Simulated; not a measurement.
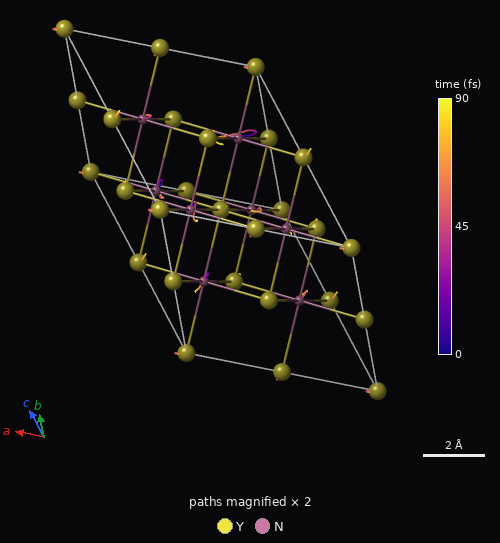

A Born-Oppenheimer molecular dynamics run of a 16-atom cell of YN (built on the measured structure type), 90 fs long. Lines trace each atom's path, coloured by time; spheres stand at the starting positions. The excursions are magnified 2 times. Seen from a free direction in the reduced simulation cell.

Computed with DFT, PBE, plane waves, PAW. Run with plane-wave cutoff 420 eV; k-point mesh 2 × 2 × 2; Fermi-Dirac smearing 0.069 eV; Langevin thermostat (NVT); set temperature 800 K; time step 3 fs.

The input:
```yaml
crystal:
  lattice:
    - [0.0, 4.8960959512, 4.8960959512]
    - [4.8960959512, 0.0, 4.8960959512]
    - [4.8960959512, 4.8960959512, 0.0]
  atoms:
    - { symbol: "Y", position: [0.0, 0.0, 0.0] }
    - { symbol: "N", position: [0.25, 0.25, 0.25] }
    - { symbol: "Y", position: [0.0, 0.0, 0.5] }
    - { symbol: "N", position: [0.25, 0.25, 0.75] }
    - { symbol: "Y", position: [0.0, 0.5, 0.0] }
    - { symbol: "N", position: [0.25, 0.75, 0.25] }
    - { symbol: "Y", position: [0.0, 0.5, 0.5] }
    - { symbol: "N", position: [0.25, 0.75, 0.75] }
    - { symbol: "Y", position: [0.5, 0.0, 0.0] }
    - { symbol: "N", position: [0.75, 0.25, 0.25] }
    - { symbol: "Y", position: [0.5, 0.0, 0.5] }
    - { symbol: "N", position: [0.75, 0.25, 0.75] }
    - { symbol: "Y", position: [0.5, 0.5, 0.0] }
    - { symbol: "N", position: [0.75, 0.75, 0.25] }
    - { symbol: "Y", position: [0.5, 0.5, 0.5] }
    - { symbol: "N", position: [0.75, 0.75, 0.75] }
kpoints:
  mp_grid: { grid: [2, 2, 2] }
hamiltonian:
  xc: pbe
scf:
  occupations: { method: fermi_dirac, width: 0.069 }
md:
  ensemble: nvt_langevin
  temperature: 800
  timestep: 3.0
  n_steps: 30
  initial_velocities: maxwell_boltzmann
  seed: 5648
```

Run as
```bash
dft run input.yaml --threads 4 --pin off --max-ram 3686MiB --backend cpu --events-out ev --progress --plain --runs-dir out
```

Question: What do the traces tell about the motion?

Answer: Root-mean-square distances from the starting positions over the second half, with the common drift of all atoms taken out: N 0.17 Å, Y 0.15 Å. The run lasts only 90 fs, too short to tell vibration from diffusion. Over the second half the temperature averages 595 K (spread ±52 K). The potential energy still changes at the end, so equilibrium isn't shown. The potential energy in the second half lies on average 66.5 meV per atom above the first frame.

The PBE dynamics run behind this (16 atoms in its input) needed 60 s of wall time on 4 threads of Intel Xeon Platinum 8259CL (Skylake/Cascade Lake), with a peak memory of 0.9 GiB. The host was shared with other jobs. The program was a development build.
